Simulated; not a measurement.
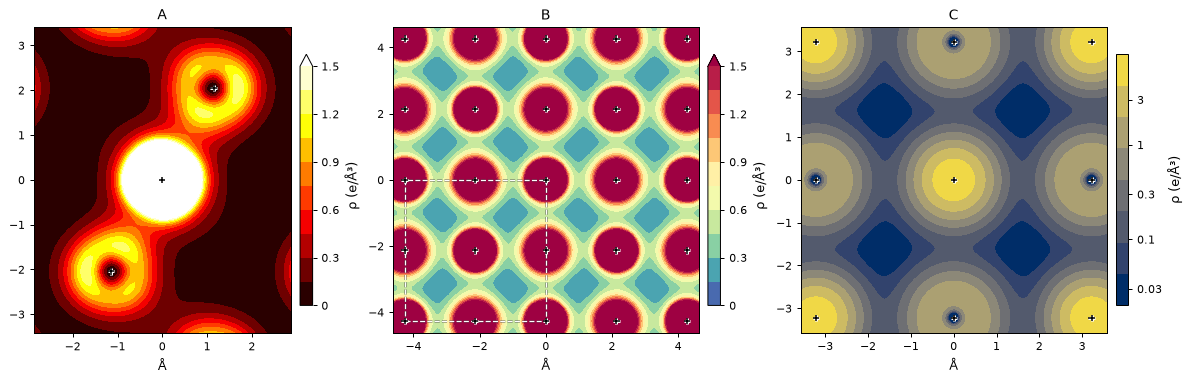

The valence charge density (pseudo) of 3 systems, each on a plane through atoms (crosses mark nuclei in the plane).

Level of theory: Kohn-Sham DFT of a periodic cell, HSE06 form with a typed share of exact exchange, built-in PAW.

System 1: TlCl, the (100) plane of the conventional cell. Space group Fm-3m; a structure from a database of computed crystals, not necessarily the ambient phase.

System 2: PtS₂, the (110) plane of the conventional cell. Space group P-3m1; not relaxed (largest force 0.9 eV/Å); computed pressure about 7 GPa in this cell.

System 3: GaN, the (100) plane of the conventional cell. Space group Fm-3m; a structure from a database of computed crystals, not necessarily the ambient phase; computed pressure about −9 GPa in this cell.

```yaml
crystal:
  lattice:
    - [4.27047, 0.00000, 0.00000]
    - [0.00000, 4.27047, 0.00000]
    - [0.00000, 0.00000, 4.27047]
  atoms:
    - { symbol: Ga, position: [0.00000, 0.00000, 0.00000] }
    - { symbol: Ga, position: [0.50000, 0.50000, 0.00000] }
    - { symbol: Ga, position: [0.50000, 0.00000, 0.50000] }
    - { symbol: Ga, position: [0.00000, 0.50000, 0.50000] }
    - { symbol: N, position: [0.50000, 0.00000, 0.00000] }
    - { symbol: N, position: [0.00000, 0.50000, 0.00000] }
    - { symbol: N, position: [0.00000, 0.00000, 0.50000] }
    - { symbol: N, position: [0.50000, 0.50000, 0.50000] }
```

**Match each panel to its system.**

Panel A is system 2, PtS₂: the plane holds Pt and S. Pt–S (2.34 Å): ρ is about 0.74 e/Å³ halfway. Panel B is system 3, GaN: the plane holds Ga and N. Ga–N (2.14 Å): ρ at the midpoint is about 0.5 e/Å³. Panel C is system 1, TlCl: the plane holds Tl and Cl. Tl–Cl (3.22 Å): ρ is about 0.12 e/Å³ halfway.

Run times: 3 timed runs behind this (inputs of 2 to 3 atoms) needed 8.3 to 13 s of wall time each, on 2 threads of Arm Neoverse V1 or Arm Neoverse V2. Launch command: `dft run input.yaml --threads 2 --pin off --max-ram 5632MiB --backend cpu --events-out ev --progress --plain --runs-dir out`. The hosts were shared, so the times are rough. The program was a development build.
